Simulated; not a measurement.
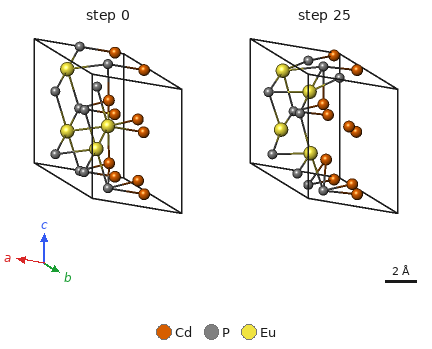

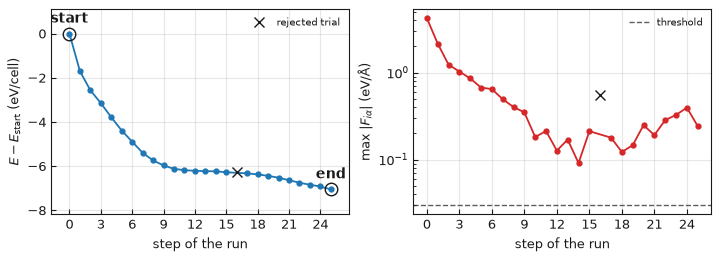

First and last geometry of a relaxation of a defect cell of composition EuCd2P2, with the history of the run. The picture is a ball-and-stick view of the cell of the calculation (origin shifted), seen from a free direction.

Atoms near the defect were shaken at random by about 0.03 Å in each direction, so part of the fall in energy undoes that.

The calculation used DFT PBEsol, scalar-relativistic, plane waves, PAW.

Input file:
```yaml
crystal:
  lattice:
    - [0.0, 0.0, 6.9259341239]
    - [-4.282247588, -7.417070393, 0.0]
    - [8.564495176, 0.0, 0.0]
  atoms:
    - { symbol: Cd, position: [0.3604820298, 0.3307473571, 0.1638358263] }
    - { symbol: Cd, position: [0.3550112321, 0.3307152159, 0.6655410133] }
    - { symbol: Cd, position: [0.3604324311, 0.8333333333, 0.1666666667] }
    - { symbol: Cd, position: [0.3609578676, 0.8376681597, 0.6642752081] }
    - { symbol: Cd, position: [0.6395675689, 0.1666666667, 0.8333333333] }
    - { symbol: Cd, position: [0.6444610964, 0.1688113853, 0.339154613] }
    - { symbol: Cd, position: [0.6384001817, 0.6639194561, 0.8349874404] }
    - { symbol: Cd, position: [0.640540004, 0.661729263, 0.3276596368] }
    - { symbol: P, position: [-0.0033515489, 0.5068217494, 0.5041051468] }
    - { symbol: Eu, position: [0.0, 0.5, 0.0], spin: 7.4 }
    - { symbol: Eu, position: [0.0, 1.0, 0.5], spin: 7.4 }
    - { symbol: Eu, position: [0.0, 1.0, 0.0], spin: 7.4 }
    - { symbol: Eu, position: [0.7567649569, 0.3265939496, 0.1643286775], spin: 7.0 }
    - { symbol: P, position: [0.7636444941, 0.3364034679, 0.6659450676] }
    - { symbol: P, position: [0.7586137035, 0.8333333333, 0.1666666667] }
    - { symbol: P, position: [0.7540809695, 0.8355025458, 0.6642460635] }
    - { symbol: P, position: [0.2413862965, 0.1666666667, 0.8333333333] }
    - { symbol: P, position: [0.2451217871, 0.1702984507, 0.3399476952] }
    - { symbol: P, position: [0.2428010128, 0.6626479646, 0.8300190474] }
    - { symbol: P, position: [0.2413634144, 0.6686860266, 0.3337601235] }
basis:
  ecutwfc: 420
  xc_grid: 2
kpoints:
  mp_grid: { grid: [3, 3, 3], shift: [0.0, 0.0, 0.0] }
hamiltonian:
  xc: pbesol
scf:
  occupations: { method: gaussian, width: 0.05 }
  lower_state_search: "off"
output:
  forces: true
  stress: false
  eigenvalues: true
  populations: true
  hubbard: { sites: [{ species: Eu, l: f }] }
  write_density: true
  write_potential: true
  elf: true
  volumetric_format: npy
magnetization:
  spin_polarized: true
relax:
  adjacent_minimum: "off"
  f_tol: 0.03
  max_steps: 40
```

Launched with:
```bash
dft run input.yaml --threads 8 --pin off --max-ram 14336MiB --backend cpu --events-out ev --progress --plain --runs-dir out
```

Question: Did the run converge, and what did it change?

Answer: The run was cut off at its time limit before the relaxation converged, so the last structure is only a point on the way. After 24 accepted moves (25 points after the start) the energy has fallen by 7.051 eV per cell of the calculation. The largest force component goes from 4.2 to 0.24 eV/Å. The line search rejected the trial step at point 16 of the run, counted from 0. The largest move is that of Eu13, 2.64 Å roughly along [2 1 2]. Largest moves by element: Eu 2.64 Å, P 2.22 Å, Cd 0.66 Å. The cell stays as it was. Among the contacts that change: Eu13–P19 5.976 → 3.297 Å, Cd5–Eu13 2.586 → 4.871 Å, Cd1–Eu13 2.745 → 4.741 Å, P9–Eu12 4.236 → 2.703 Å. New near contacts form, among them: Cd7–P9 (3.49 → 2.55 Å), Eu13–P14 (4.25 → 2.92 Å), Eu13–P18 (4.18 → 2.90 Å), Eu13–P19 (5.98 → 3.30 Å). Near contacts open, among them: Cd1–Eu13 (2.74 → 4.74 Å), Cd5–Eu13 (2.59 → 4.87 Å), Cd8–Eu13 (2.61 → 3.50 Å), Eu10–Eu13 (3.02 → 4.37 Å). Among the angles between lasting bonds that change: Cd5–P16–Cd8 112.7° → 168.8°, Cd4–P16–Eu11 124.6° → 172.6°, P16–Cd5–P17 107.9° → 81.2°.

Limits of the set-up: the periodic images lie only 6.9 Å apart, so the values are limited by the cell's size; 4f states are treated without a Hubbard U.

Time and hardware: the PBEsol relaxation behind this (20 atoms in its input) was stopped at its time limit after 42 min of wall time on 8 threads of Arm Neoverse V1, with a peak memory of 4.4 GiB. The host was shared, so the time is rough. The program was a development build.
